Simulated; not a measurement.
**Geometry relaxation, with input and output: W17S31 (charge +1) (part 1 of 4)**

W17S31 (defect cell, 48 atoms in the cell, total charge +1), computed with DFT PBE, scalar-relativistic, plane waves, PAW, spin-polarised.

The structure derives from a Materials Project entry. It belongs to a series of runs on one base structure; here: W on a S site (a), charge +1, atoms relaxed at the host's cell.

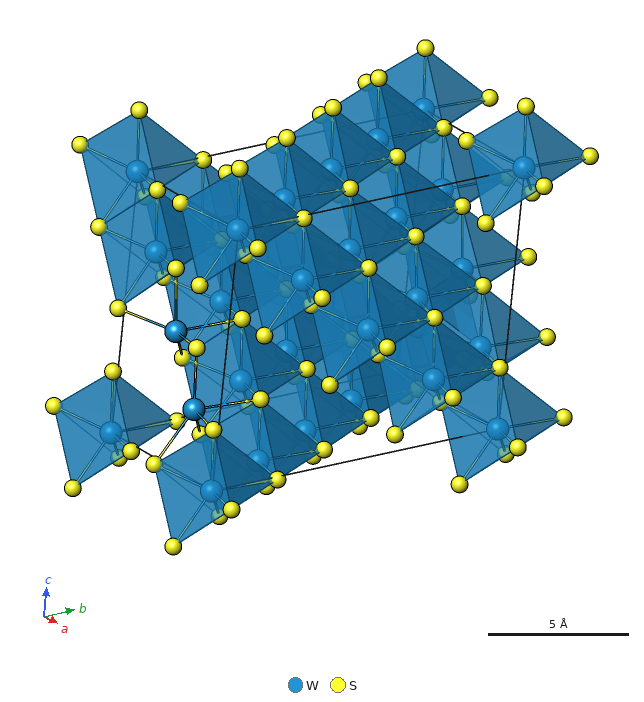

Fig. 1: The structure as given in the input (polyhedral view of the cell of the calculation, seen slightly off an axis; polyhedra are completed across the faces of the cell).

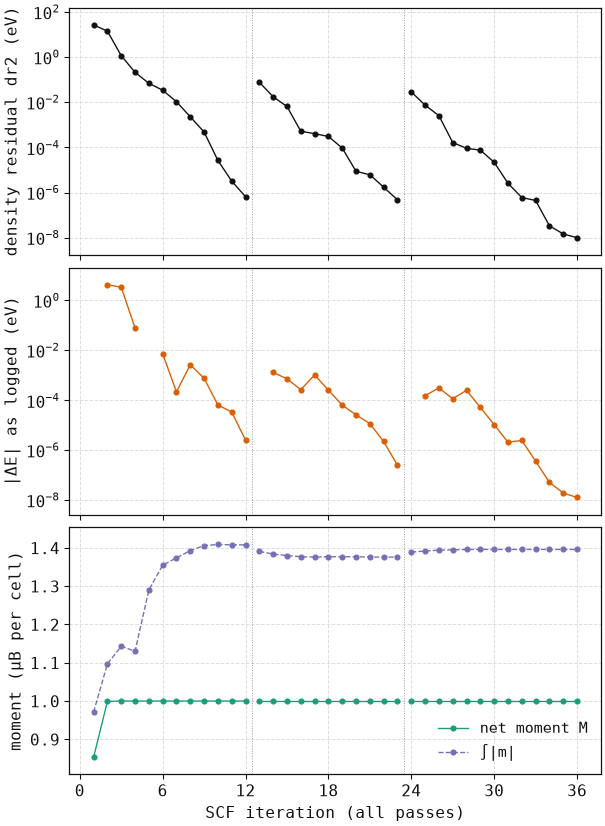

Fig. 2: Convergence of the self-consistent field: density residual dr2, size of the energy change and magnetic moment against the SCF iteration. The dotted lines part the SCF passes of the relaxation: geometry steps, rejected trials and re-solves on a re-selected basis. The passes take 12, 11 and 13 iterations. The net moment goes from 0.9 to 1.0 μB per cell.

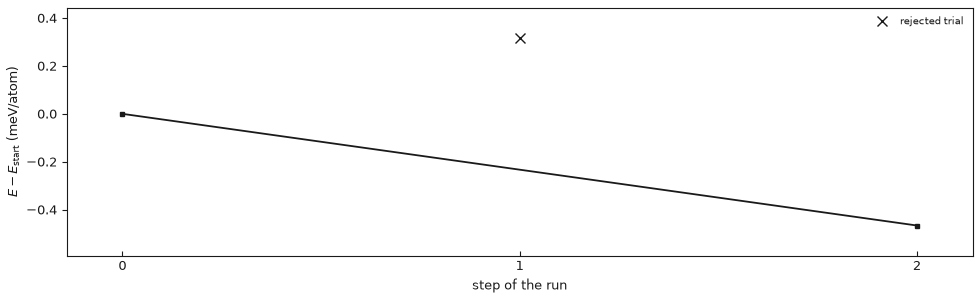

Fig. 3: Progress of the relaxation, step by step (the first geometry is step 0 here and step 1 in the log).

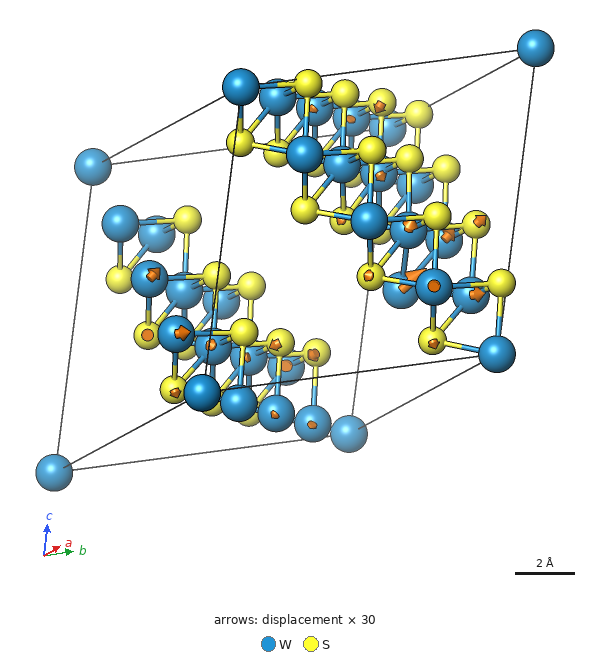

Fig. 4: The starting structure with the displacements as orange arrows, magnified 30 times (ball-and-stick view of the cell of the calculation, seen at an oblique angle). The energy falls by 0.5 meV per atom in 2 geometry steps. Largest force component: 0.3 eV/Å at the start, 0.015 eV/Å at the end. The line search rejected the trial step at point 1 (counted from 0) and went back. The largest move is that of W17, 0.040 Å. Largest moves by element: W 0.040 Å, S 0.016 Å. The cell doesn't change. Distances before and after: W13–S20 2.432 → 2.445 Å, W13–W17 2.583 → 2.573 Å, W12–S22 2.452 → 2.445 Å, W13–S36 2.437 → 2.430 Å. (Atoms are counted from 1 in the order of the input.)

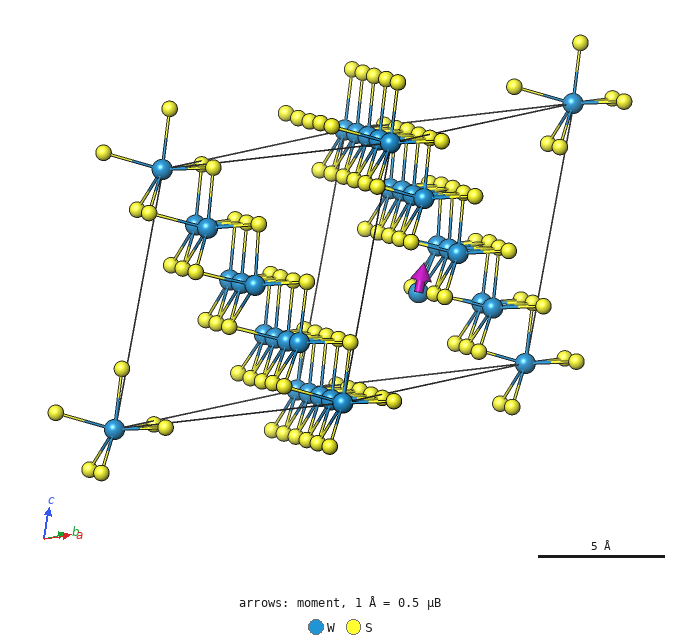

Fig. 5: Magnetic moments of the sites as pink arrows (ball-and-stick view of the cell of the calculation, seen at an oblique angle; bonded neighbours outside the cell are drawn too); small moments hardly show. The run is collinear, so the axis drawn is arbitrary. Site moments: W17 (0.62 μB). They are counted near the atoms and needn't add up to the moment of the cell. Atoms are counted from 1 in the order of the input.

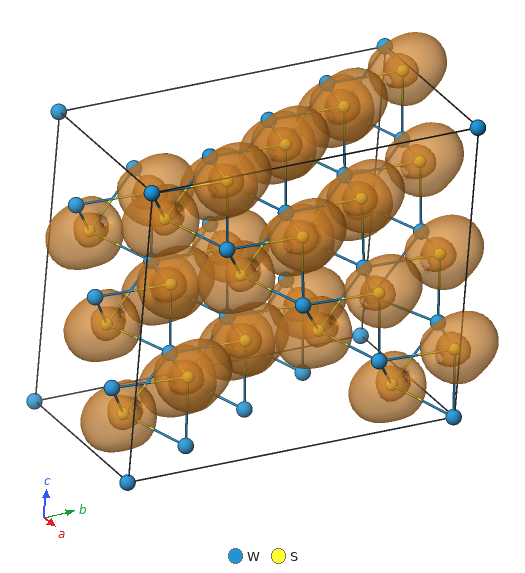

Fig. 6: Isosurface of the electron localisation function at 0.7 (orange), seen slightly off an axis. Only the valence region is drawn (cores and ρ < 0.01 e/Å³ removed). Sticks mark near contacts. The outline is the calculation cell. Along the contacts the grid gives the following. W–S (2.41 Å): the ELF is about 0.50 at the midpoint. W–W (2.57 Å): the ELF is about 0.55 at the midpoint (no shared electron pair). The fields are those of the smooth PAW valence density.

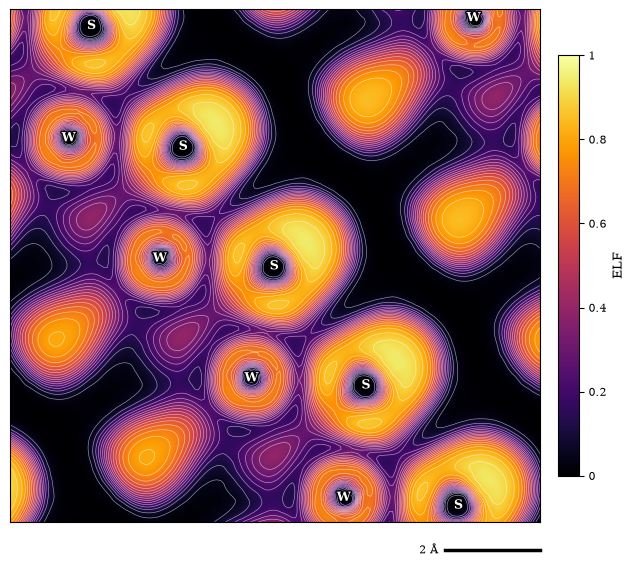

Fig. 7: Electron localisation function on the (100) plane of the calculation cell. The plane passes through W and S nuclei. W–S (2.42 Å): the ELF is about 0.50 at the midpoint. The strong features right at W lie inside the PAW spheres (semicore, d or f shells) and say nothing about bonding.

The input and output of the run follow.

### The input
```yaml
crystal:
  lattice:
    - [0.0, 7.3617871071, -7.4744493696]
    - [6.375494652, -3.6808935536, -7.4744493696]
    - [-6.375494652, -3.6808935536, -7.4744493696]
  atoms:
    - { symbol: W, position: [0.9976591298, 0.2476591298, 0.7476591298] }
    - { symbol: W, position: [0.2494754554, 0.9980264893, 0.7479586046] }
    - { symbol: W, position: [0.4992050245, 0.7492050245, 0.7526251557] }
    - { symbol: W, position: [0.9979586046, 0.4994754554, 0.4980264893] }
    - { symbol: W, position: [0.7480264893, 0.4994754554, 0.7479586046] }
    - { symbol: W, position: [0.2494754554, 0.2479586046, 0.4980264893] }
    - { symbol: W, position: [0.5063235474, 1.0002532438, 0.5002532438], spin: 0.25 }
    - { symbol: W, position: [1.0026251557, 0.7492050245, 0.2492050245] }
    - { symbol: W, position: [0.7502532438, 0.7563235474, 0.5002532438], spin: 0.25 }
    - { symbol: W, position: [0.2492859984, 0.4992859984, 0.2491303951] }
    - { symbol: W, position: [0.4992050245, 0.2526251557, 0.2492050245] }
    - { symbol: W, position: [0.9979586046, 0.9980264893, 0.9994754554] }
    - { symbol: W, position: [0.7502532438, 1.0002532438, 0.2563235474], spin: 0.25 }
    - { symbol: W, position: [0.2492859984, 0.7491303951, 0.9992859984] }
    - { symbol: W, position: [0.4991303951, 0.4992859984, 0.9992859984] }
    - { symbol: W, position: [0.7480264893, 0.2479586046, 0.9994754554] }
    - { symbol: W, position: [0.5861399041, 0.8361399041, 0.3361399041], spin: 0.25 }
    - { symbol: S, position: [0.8419620794, 0.603956214, 0.3438799486] }
    - { symbol: S, position: [0.0955393153, 0.3455393153, 0.3445604861] }
    - { symbol: S, position: [0.5938799486, 0.0919620794, 0.103956214] }
    - { symbol: S, position: [0.353956214, 0.0919620794, 0.3438799486] }
    - { symbol: S, position: [0.8419620794, 0.8438799486, 0.103956214] }
    - { symbol: S, position: [0.096315224, 0.595849636, 0.095849636] }
    - { symbol: S, position: [0.5945604861, 0.3455393153, 0.8455393153] }
    - { symbol: S, position: [0.345849636, 0.346315224, 0.095849636] }
    - { symbol: S, position: [0.8439465217, 0.0939465217, 0.8461769585] }
    - { symbol: S, position: [0.0955393153, 0.8445604861, 0.8455393153] }
    - { symbol: S, position: [0.5938799486, 0.603956214, 0.5919620794] }
    - { symbol: S, position: [0.345849636, 0.595849636, 0.846315224] }
    - { symbol: S, position: [0.8439465217, 0.3461769585, 0.5939465217] }
    - { symbol: S, position: [0.0961769585, 0.0939465217, 0.5939465217] }
    - { symbol: S, position: [0.353956214, 0.8438799486, 0.5919620794] }
    - { symbol: S, position: [0.7413682849, 0.9913682849, 0.4913682849] }
    - { symbol: S, position: [0.990301162, 0.7350137018, 0.4859537] }
    - { symbol: S, position: [0.2342659421, 0.4842659421, 0.4866441968] }
    - { symbol: S, position: [0.7359537, 0.240301162, 0.2350137018] }
    - { symbol: S, position: [0.4850137018, 0.240301162, 0.4859537] }
    - { symbol: S, position: [0.990301162, 0.9859537, 0.2350137018] }
    - { symbol: S, position: [0.2394015085, 0.7354948419, 0.2354948419] }
    - { symbol: S, position: [0.7366441968, 0.4842659421, 0.9842659421] }
    - { symbol: S, position: [0.4854948419, 0.4894015085, 0.2354948419] }
    - { symbol: S, position: [0.984729928, 0.234729928, 0.9842595952] }
    - { symbol: S, position: [0.2342659421, 0.9866441968, 0.9842659421] }
    - { symbol: S, position: [0.7359537, 0.7350137018, 0.740301162] }
    - { symbol: S, position: [0.4854948419, 0.7354948419, 0.9894015085] }
    - { symbol: S, position: [0.984729928, 0.4842595952, 0.734729928] }
    - { symbol: S, position: [0.2342595952, 0.234729928, 0.734729928] }
    - { symbol: S, position: [0.4850137018, 0.9859537, 0.740301162] }
  host:
    lattice:
      - [1.593873663, 0.9202233884, 7.4744493696]
      - [-1.593873663, 0.9202233884, 7.4744493696]
      - [0.0, -1.8404467768, 7.4744493696]
    atoms:
      - { symbol: W, position: [0.0006774491, 0.0006774491, 0.0006774491] }
      - { symbol: S, position: [0.4040742703, 0.4040742703, 0.4040742703] }
      - { symbol: S, position: [0.2639482806, 0.2639482806, 0.2639482806] }
total_charge: 1
basis:
  ecutwfc: 420
  xc_grid: 2
kpoints:
  mp_grid: { grid: [2, 2, 2], shift: [0.5, 0.5, 0.5] }
hamiltonian:
  xc: pbe
scf:
  occupations: { method: gaussian, width: 0.01 }
output:
  forces: true
  stress: false
  eigenvalues: true
  populations: true
  charged_corrections:
    defect_position: [0.59592573, 0.84592573, 0.34592573]
    epsilon: [[11.5894, 0.0, 0.0], [0.0, 11.5894, 0.0], [0.0, 0.0, 3.2073]]
  write_density: true
  write_potential: true
  elf: true
  volumetric_format: npy
magnetization:
  spin_polarized: true
relax:
  adjacent_minimum: "off"
  f_tol: 0.025
  max_steps: 45
```

Command:
```bash
dft run input.yaml --threads 4 --pin off --max-ram 6144MiB --backend cpu --events-out ev --progress --plain --runs-dir out
```

### Output
```
Engine: dft, x86_64-unknown-linux-gnu
Pseudopotentials: kind: paw
Pseudopotential: W, paw, valence charge 14, recommended cutoff 420 eV (normal), W.paw
Pseudopotential: S, paw, valence charge 6, recommended cutoff 420 eV (normal), S.paw
Functional definition: PBE
  parameter kappa = 0.804
  parameter beta = 0.06672455060314922
  exchange = pbe_x(kappa = kappa, mu = beta*pi^2/3)
  correlation = pbe_c(beta = beta)
Crystal: 48 atoms, lattice volume = 1052.441 Å³
Basis set: ecut = 420 eV, 20557 PW (Γ), exchange–correlation on 144×144×144 points (8 copies of the dense FFT grid, shifted against one another)
Bands: 260, of which v1, the nominal top of the filled ones, is band 212 counted from 1 (211 counted from 0)
Symmetry: 6 space group operations
Space group: R3m (ITA 160), of the structure as read, at distance tolerance 1.0e-4 Å
Magnetic group: BNS 160.65 (UNI 1295), of the structure as read, at distance tolerance 1.0e-4 Å
k-points: 2 of 8 (time reversal used)
Non-local potential: W, projectors of the file, l = 0: 3, l = 1: 2, l = 2: 2, l = 3: 1
Non-local potential: S, projectors of the file, l = 0: 2, l = 1: 2, l = 2: 2
PAW form: soft (Blöchl's): semilocal exchange-correlation on the pseudo side does not see the compensation charge
PAW one-centre angular grid: W, 590 points (default); XC on 64 Gauss nodes
PAW one-centre angular grid: S, 110 points (default); XC on 64 Gauss nodes
Initial density: superposition of atomic densities (chi_scale 0.1, normalization cell)
Starting moments: Σ|m| = 1 μB on 4 of 48 sites
Initial wavefunctions: pseudopotential atomic-orbital guess
Functional: x = pbe(κ = 0.804, μ = 0.2195149727645171), c = pbe(β = 0.06672455060314922)
```

A run of the PBE relaxation behind this (48 atoms in its input) took 2.3 min (wall time) on 4 threads of Intel Xeon Platinum 8559C (Emerald Rapids), with a peak memory of 4.7 GiB. The machine was shared with other jobs. The program was a development build.
